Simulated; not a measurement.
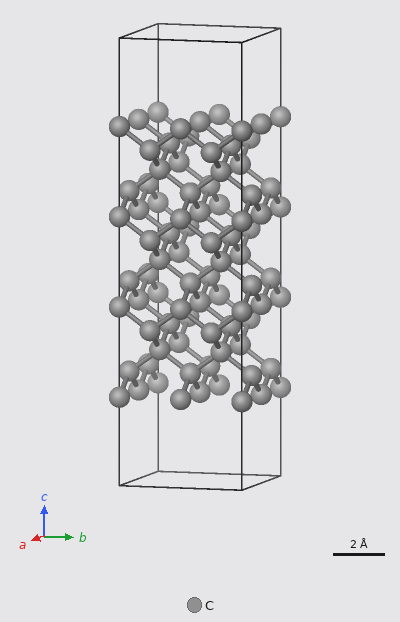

Figure 1. The starting structure (ball-and-stick view of the 2 × 2 repeat of the cell, with the vacuum cut short, seen slightly off an axis). An atom can appear more than once, as a periodic image.

## Geometry relaxation, with input and output: C (part 1 of 2)

The run: geometry relaxation of C (slab, 13 atoms in the cell). Method and program: DFT PBE, scalar-relativistic, plane waves, PAW, no spin polarisation.

The structure derives from an entry of the Crystallography Open Database. The input holds or restrains some coordinates. It belongs to a series of runs on one base structure; here: clean surface, atoms relaxed.

Input:
```yaml
crystal:
  lattice:
    - [2.52210847, 0.0, 0.0]
    - [0.0, 2.52210847, 0.0]
    - [0.0, 0.0, 30.7003999804]
  atoms:
    - { symbol: C, position: [0.0, 0.0, 0.3257286552] }
    - { symbol: C, position: [0.5, 0.0, 0.3547738762] }
    - { symbol: C, position: [0.5, 0.5, 0.3838191066] }
    - { symbol: C, position: [0.0, 0.5, 0.4128643276] }
    - { symbol: C, position: [0.0, 0.0, 0.4419095486] }
    - { symbol: C, position: [0.5, 0.0, 0.470954779] }
    - { symbol: C, position: [0.5, 0.5, 0.5] }
    - { symbol: C, position: [0.0, 0.5, 0.529045221] }
    - { symbol: C, position: [0.0, 0.0, 0.5580904514] }
    - { symbol: C, position: [0.5, 0.0, 0.5871356724] }
    - { symbol: C, position: [0.5, 0.5, 0.6161808934] }
    - { symbol: C, position: [0.0, 0.5, 0.6452261238] }
    - { symbol: C, position: [0.0, 0.0, 0.6742713448] }
basis:
  ecutwfc: 600.0
  fft_grid_basis: typed
kpoints:
  mp_grid: { grid: [10, 10, 1] }
hamiltonian:
  xc: pbe
  pseudopotentials: { kind: paw }
scf:
  occupations: { method: gaussian, width: 0.1 }
output:
  forces: true
  eigenvalues: true
efield:
  axis: 3
  dipole_correction: true
  ramp_width: 0.04
relax:
  adjacent_minimum: "off"
  f_tol: 0.04
  max_steps: 40
  constraints: [{ sites: [0, 1, 2, 3, 4, 5] }]
```

Run on 2 threads of Intel Xeon (Sapphire Rapids), 64 GiB of memory available, shared host.

Launch command:
```bash
dft run input.yaml --threads 2 --pin off --max-ram 4423MiB --backend cpu --events-out ev --progress --plain --runs-dir out
```

Output:
```
Engine: dft, x86_64-unknown-linux-gnu
Pseudopotentials: kind: paw
Pseudopotential: C, paw, valence charge 4, recommended cutoff 420 eV (normal), C.paw
Functional definition: PBE
  parameter kappa = 0.804
  parameter beta = 0.06672455060314922
  exchange = pbe_x(kappa = kappa, mu = beta*pi^2/3)
  correlation = pbe_c(beta = beta)
Crystal: 13 atoms, lattice volume = 195.286 Å³
Basis set: ecut = 600 eV, 6411 PW (Γ), exchange–correlation on 48×48×500 points (8 copies of the dense FFT grid, shifted against one another)
Bands: 39, of which v1, the nominal top of the filled ones, is band 26 counted from 1 (25 counted from 0)
Symmetry: 4 space group operations
k-points: 36 of 100
Non-local potential: C, projectors of the file, l = 0: 2, l = 1: 2, l = 2: 1
PAW form: soft (Blöchl's): semilocal exchange-correlation on the pseudo side does not see the compensation charge
PAW one-centre angular grid: C, 110 points (default); XC on 64 Gauss nodes
Initial density: superposition of atomic densities (neutral atoms: chi_scale 0, normalization atom), corrected by the library's trained network
Initial wavefunctions: pseudopotential atomic-orbital guess
Functional: x = pbe(κ = 0.804, μ = 0.2195149727645171), c = pbe(β = 0.06672455060314922)
SCF iter   1: F=—  HF=-3253.634238 eV  |F-HF|=—  |Δ(HF+E_count)|=         —  Δρ=5.63e-3  dr2=4.93e-1  ethr=1.77e-3  p=0.000 e·Å  D=7.57e-14 V/Å  ΔV_dip=-0.00 eV  dr2_dipole=4.78e-6  V_vac-E_F(+/−)=7.23/7.23 eV  ⟨swp⟩=8.1  Hψ=8508  notcnv=0  defer=114
efield: sawtooth ramp at fractional position 0.9800 (placed from the atoms, in the widest stretch of the axis that holds none; the zero of the levels goes with the place), width 0.0400; the density the first Hamiltonian is built on has a dipole p = 0.000 e·Å; the dipole correction subtracts the counter field D = 7.57e-14 V/Å, which shifts the + side's vacuum level by -0.00 eV against the − side's; the planar-averaged density in the ramp window peaks in size at 2.5e-6 e/Å³
preconditioner: auto → LDOS  [metal: Δε(μ)=0.076 eV  Ē_g=15.590 eV  σ=0.100 eV  W_gap=0.38  n_scr=20 (ndim 8)  ℏωp=19.2 eV  f_vac=0.553  D(μ)=2.05/eV (n_scr^D=12)  β→1.0]
SCF iter   2: F=—  HF=-3253.591651 eV  |F-HF|=—  |Δ(HF+E_count)|=   4.26e-2  Δρ=2.54e-3  dr2=2.68e-2  ethr=9.48e-4  p=0.000 e·Å  D=3.67e-5 V/Å  ΔV_dip=-0.00 eV  dr2_dipole=3.55e-6  V_vac-E_F(+/−)=7.36/7.36 eV  ⟨swp⟩=2.3  Hψ=1867  notcnv=0  defer=222
SCF iter   3: F=—  HF=-3253.586725 eV  |F-HF|=—  |Δ(HF+E_count)|=   4.93e-3  Δρ=1.09e-3  dr2=7.37e-3  ethr=5.15e-5  p=0.000 e·Å  D=5.47e-6 V/Å  ΔV_dip=-0.00 eV  dr2_dipole=2.22e-7  V_vac-E_F(+/−)=7.47/7.47 eV  ⟨swp⟩=2.8  Hψ=2688  notcnv=0  defer=222
SCF iter   4: F=—  HF=-3253.585656 eV  |F-HF|=—  |Δ(HF+E_count)|=   1.07e-3  Δρ=2.38e-4  dr2=2.86e-4  ethr=1.42e-5  p=0.000 e·Å  D=9.31e-7 V/Å  ΔV_dip=-0.00 eV  dr2_dipole=2.37e-8  V_vac-E_F(+/−)=7.50/7.50 eV  ⟨swp⟩=2.1  Hψ=1842  notcnv=0  defer=222
iter 5 did not close the SCF: its close was put off for the readings that it lacked (scf_convergence_deferred on its scf_iter line)
SCF iter   5: F=-3253.585602 eV  HF=-3253.585618 eV  |F-HF|=1.61e-5  |Δ(HF+E_count)|=   3.80e-5  Δρ=8.02e-5  dr2=2.53e-5  ethr=5.50e-7  p=0.000 e·Å  D=1.36e-7 V/Å  ΔV_dip=-0.00 eV  dr2_dipole=5.51e-9  V_vac-E_F(+/−)=7.51/7.51 eV  ⟨swp⟩=2.6  Hψ=2521  notcnv=0  defer=221
SCF iter   6: F=-3253.585616 eV  HF=-3253.585617 eV  |F-HF|=4.30e-7  |Δ(HF+E_count)|=   1.79e-6  Δρ=2.97e-5  dr2=2.05e-6  ethr=4.87e-8  p=-0.000 e·Å  D=-1.18e-7 V/Å  ΔV_dip=0.00 eV  dr2_dipole=5.31e-10  V_vac-E_F(+/−)=7.52/7.52 eV  ⟨swp⟩=17.9  Hψ=10622  notcnv=0
SCF 1 converged in 6 iterations: F = -3253.585616 eV  dr2 = 2.05e-6
  greatest PAW one-centre occupation: 0.660 electrons in one spin orbital (limit 2), on the C atom at site 0 (counted from 0), in its partial waves of l = 0
relax step   1: F+E_penalty+E_count = -3253.58561609 eV  Δ(F+E_penalty+E_count) = +0.000e0 eV  max|allowed force component| = 2.395e0 eV/Å  Δτ_max = 0.0000 Å  (6 SCF iters, dr2 threshold 4.00e-5 eV, accepted)
Initial density: handed on by an earlier stage of this run
Initial wavefunctions: those handed on with the density
iter 1 solved again at ethr=1.42e-4 eV; its pass at ethr=3.10e-3 eV (dr2=7.39e-2 eV) is discarded
SCF iter   1: F=—  HF=-3253.683865 eV  |F-HF|=—  |Δ(HF+E_count)|=         —  Δρ=2.73e-3  dr2=7.32e-2  ethr=1.42e-4  p=-0.000 e·Å  D=-1.20e-7 V/Å  ΔV_dip=0.00 eV  dr2_dipole=3.62e-2  V_vac-E_F(+/−)=7.48/7.48 eV  ⟨swp⟩=2.0  Hψ=4408  notcnv=0  defer=222
efield: sawtooth ramp at fractional position 0.9800 (handed on by an earlier solve), width 0.0400; the density the first Hamiltonian is built on has a dipole p = -0.000 e·Å; the dipole correction subtracts the counter field D = -1.20e-7 V/Å, which shifts the + side's vacuum level by +0.00 eV against the − side's; the planar-averaged density in the ramp window peaks in size at 3.9e-8 e/Å³
preconditioner: auto → LDOS  [metal: Δε(μ)=0.058 eV  Ē_g=15.701 eV  σ=0.100 eV  W_gap=0.31  n_scr=20 (ndim 8)  ℏωp=19.2 eV  f_vac=0.553  D(μ)=1.91/eV (n_scr^D=12)  β→1.0]
SCF iter   2: F=—  HF=-3253.679971 eV  |F-HF|=—  |Δ(HF+E_count)|=   3.89e-3  Δρ=9.56e-4  dr2=1.33e-3  ethr=1.41e-4  p=0.005 e·Å  D=4.48e-3 V/Å  ΔV_dip=-0.14 eV  dr2_dipole=1.55e-5  V_vac-E_F(+/−)=7.39/7.53 eV  ⟨swp⟩=2.1  Hψ=1545  notcnv=0  defer=222
SCF iter   3: F=—  HF=-3253.680077 eV  |F-HF|=—  |Δ(HF+E_count)|=   1.06e-4  Δρ=3.56e-4  dr2=2.55e-3  ethr=2.55e-6  p=0.005 e·Å  D=4.73e-3 V/Å  ΔV_dip=-0.15 eV  dr2_dipole=1.25e-3  V_vac-E_F(+/−)=7.39/7.53 eV  ⟨swp⟩=2.6  Hψ=2216  notcnv=0  defer=228
SCF iter   4: F=—  HF=-3253.679993 eV  |F-HF|=—  |Δ(HF+E_count)|=   8.38e-5  Δρ=1.32e-4  dr2=1.17e-4  ethr=2.55e-6  p=0.005 e·Å  D=4.77e-3 V/Å  ΔV_dip=-0.15 eV  dr2_dipole=3.39e-5  V_vac-E_F(+/−)=7.38/7.53 eV  ⟨swp⟩=1.9  Hψ=1283  notcnv=0  defer=228
SCF iter   5: F=-3253.679989 eV  HF=-3253.679996 eV  |F-HF|=6.51e-6  |Δ(HF+E_count)|=   2.98e-6  Δρ=4.75e-5  dr2=7.29e-6  ethr=1.92e-7  p=0.005 e·Å  D=5.03e-3 V/Å  ΔV_dip=-0.15 eV  dr2_dipole=5.23e-7  V_vac-E_F(+/−)=7.38/7.53 eV  ⟨swp⟩=16.4  Hψ=9938  notcnv=0
SCF 2 converged in 5 iterations: F = -3253.679989 eV  dr2 = 7.29e-6
  greatest PAW one-centre occupation: 0.663 electrons in one spin orbital (limit 2), on the C atom at site 12 (counted from 0), in its partial waves of l = 0
relax step   2: F+E_penalty+E_count = -3253.67998924 eV  Δ(F+E_penalty+E_count) = -9.437e-2 eV  max|allowed force component| = 1.317e0 eV/Å  Δτ_max = 0.0449 Å  (5 SCF iters, dr2 threshold 1.00e-4 eV, accepted)
SCF iter   1: F=—  HF=-3253.712320 eV  |F-HF|=—  |Δ(HF+E_count)|=         —  Δρ=2.60e-3  dr2=6.40e-2  ethr=7.08e-4  p=0.005 e·Å  D=5.03e-3 V/Å  ΔV_dip=-0.15 eV  dr2_dipole=2.86e-2  V_vac-E_F(+/−)=7.35/7.50 eV  ⟨swp⟩=3.1  Hψ=2897  notcnv=0  defer=222
efield: sawtooth ramp at fractional position 0.9800 (handed on by an earlier solve), width 0.0400; the density the first Hamiltonian is built on has a dipole p = 0.005 e·Å; the dipole correction subtracts the counter field D = 5.03e-3 V/Å, which shifts the + side's vacuum level by -0.15 eV against the − side's; the planar-averaged density in the ramp window peaks in size at 6.1e-8 e/Å³
preconditioner: auto → LDOS  [metal: Δε(μ)=0.082 eV  Ē_g=15.721 eV  σ=0.100 eV  W_gap=0.44  n_scr=20 (ndim 8)  ℏωp=19.2 eV  f_vac=0.553  D(μ)=1.88/eV (n_scr^D=12)  β→1.0]
SCF iter   2: F=—  HF=-3253.708348 eV  |F-HF|=—  |Δ(HF+E_count)|=   3.97e-3  Δρ=1.16e-3  dr2=2.06e-3  ethr=1.23e-4  p=0.010 e·Å  D=9.56e-3 V/Å  ΔV_dip=-0.29 eV  dr2_dipole=1.85e-9  V_vac-E_F(+/−)=7.25/7.54 eV  ⟨swp⟩=2.5  Hψ=2266  notcnv=0  defer=225
SCF iter   3: F=—  HF=-3253.707993 eV  |F-HF|=—  |Δ(HF+E_count)|=   3.56e-4  Δρ=5.00e-4  dr2=2.99e-3  ethr=3.96e-6  p=0.010 e·Å  D=9.48e-3 V/Å  ΔV_dip=-0.29 eV  dr2_dipole=1.33e-3  V_vac-E_F(+/−)=7.26/7.55 eV  ⟨swp⟩=3.1  Hψ=2432  notcnv=0  defer=225
SCF iter   4: F=—  HF=-3253.707841 eV  |F-HF|=—  |Δ(HF+E_count)|=   1.52e-4  Δρ=1.98e-4  dr2=2.89e-4  ethr=3.96e-6  p=0.010 e·Å  D=9.54e-3 V/Å  ΔV_dip=-0.29 eV  dr2_dipole=8.88e-5  V_vac-E_F(+/−)=7.25/7.54 eV  ⟨swp⟩=2.0  Hψ=1430  notcnv=0  defer=225
SCF iter   5: F=-3253.707830 eV  HF=-3253.707841 eV  |F-HF|=1.05e-5  |Δ(HF+E_count)|=   4.27e-8  Δρ=7.72e-5  dr2=1.32e-5  ethr=1.92e-7  p=0.011 e·Å  D=9.87e-3 V/Å  ΔV_dip=-0.30 eV  dr2_dipole=1.15e-6  V_vac-E_F(+/−)=7.24/7.54 eV  ⟨swp⟩=17.0  Hψ=10076  notcnv=0
SCF 3 converged in 5 iterations: F = -3253.707830 eV  dr2 = 1.32e-5
  greatest PAW one-centre occupation: 0.665 electrons in one spin orbital (limit 2), on the C atom at site 12 (counted from 0), in its partial waves of l = 0
relax step   3: F+E_penalty+E_count = -3253.70783033 eV  Δ(F+E_penalty+E_count) = -2.784e-2 eV  max|allowed force component| = 1.182e-1 eV/Å  Δτ_max = 0.0242 Å  (5 SCF iters, dr2 threshold 1.00e-4 eV, accepted)
SCF iter   1: F=—  HF=-3253.708102 eV  |F-HF|=—  |Δ(HF+E_count)|=         —  Δρ=2.54e-4  dr2=9.67e-5  ethr=1.50e-5  p=0.011 e·Å  D=9.87e-3 V/Å  ΔV_dip=-0.30 eV  dr2_dipole=9.66e-6  V_vac-E_F(+/−)=7.24/7.54 eV  ⟨swp⟩=1.0  Hψ=1980  notcnv=0
efield: sawtooth ramp at fractional position 0.9800 (handed on by an earlier solve), width 0.0400; the density the first Hamiltonian is built on has a dipole p = 0.011 e·Å; the dipole correction subtracts the counter field D = 9.87e-3 V/Å, which shifts the + side's vacuum level by -0.30 eV against the − side's; the planar-averaged density in the ramp window peaks in size at 8.6e-8 e/Å³
preconditioner: auto → LDOS  [metal: Δε(μ)=0.058 eV  Ē_g=15.719 eV  σ=0.100 eV  W_gap=0.32  n_scr=20 (ndim 8)  ℏωp=19.2 eV  f_vac=0.553  D(μ)=2.02/eV (n_scr^D=12)  β→1.0]
SCF iter   2: F=—  HF=-3253.708046 eV  |F-HF|=—  |Δ(HF+E_count)|=   5.56e-5  Δρ=1.18e-4  dr2=5.14e-5  ethr=1.86e-7  p=0.011 e·Å  D=9.93e-3 V/Å  ΔV_dip=-0.30 eV  dr2_dipole=9.27e-6  V_vac-E_F(+/−)=7.24/7.55 eV  ⟨swp⟩=3.0  Hψ=3283  notcnv=0  defer=1
SCF iter   3: F=—  HF=-3253.708037 eV  |F-HF|=—  |Δ(HF+E_count)|=   9.33e-6  Δρ=3.22e-5  dr2=2.26e-6  ethr=9.89e-8  p=0.011 e·Å  D=9.94e-3 V/Å  ΔV_dip=-0.31 eV  dr2_dipole=8.39e-9  V_vac-E_F(+/−)=7.24/7.55 eV  ⟨swp⟩=2.0  Hψ=1948  notcnv=0  defer=1
SCF iter   4: F=—  HF=-3253.708037 eV  |F-HF|=—  |Δ(HF+E_count)|=   3.59e-7  Δρ=1.00e-5  dr2=2.11e-7  ethr=4.34e-9  p=0.011 e·Å  D=9.96e-3 V/Å  ΔV_dip=-0.31 eV  dr2_dipole=4.54e-12  V_vac-E_F(+/−)=7.24/7.55 eV  ⟨swp⟩=2.4  Hψ=2202  notcnv=0  defer=1
SCF iter   5: F=-3253.708037 eV  HF=-3253.708037 eV  |F-HF|=2.05e-8  |Δ(HF+E_count)|=   2.42e-8  Δρ=2.86e-6  dr2=4.68e-8  ethr=1.92e-10  p=0.011 e·Å  D=9.97e-3 V/Å  ΔV_dip=-0.31 eV  dr2_dipole=8.54e-9  V_vac-E_F(+/−)=7.24/7.55 eV  ⟨swp⟩=13.3  Hψ=7903  notcnv=0
SCF 4 converged in 5 iterations: F = -3253.708037 eV  dr2 = 4.68e-8
relax step   4: F+E_penalty+E_count = -3253.70803681 eV  Δ(F+E_penalty+E_count) = -2.065e-4 eV  max|allowed force component| = 4.502e-3 eV/Å  Δτ_max = 0.0028 Å  (5 SCF iters, accepted)
```

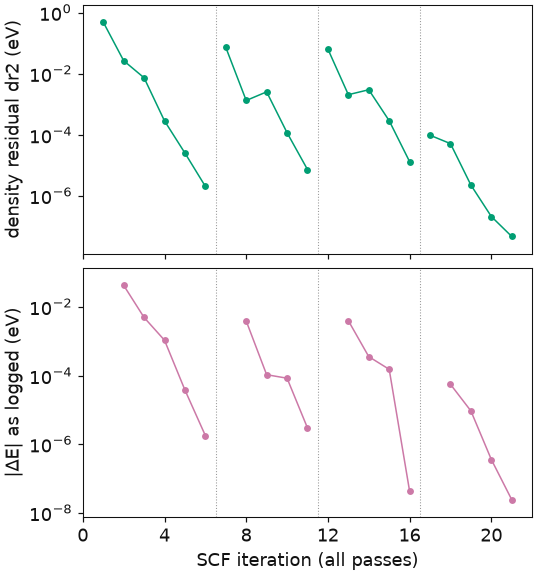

Figure 2. Convergence of the self-consistent field: density residual dr2 and size of the energy change against the SCF iteration. The dotted lines part the SCF passes of the relaxation: geometry steps, rejected trials and re-solves on a re-selected basis. The passes take 6, 5, 5 and 5 iterations.

Run time: the PBE relaxation behind this (13 atoms in its input) took 88 s on 2 threads of Intel Xeon Platinum 8488C (Sapphire Rapids). The machine was shared with other jobs. The program was a development build.
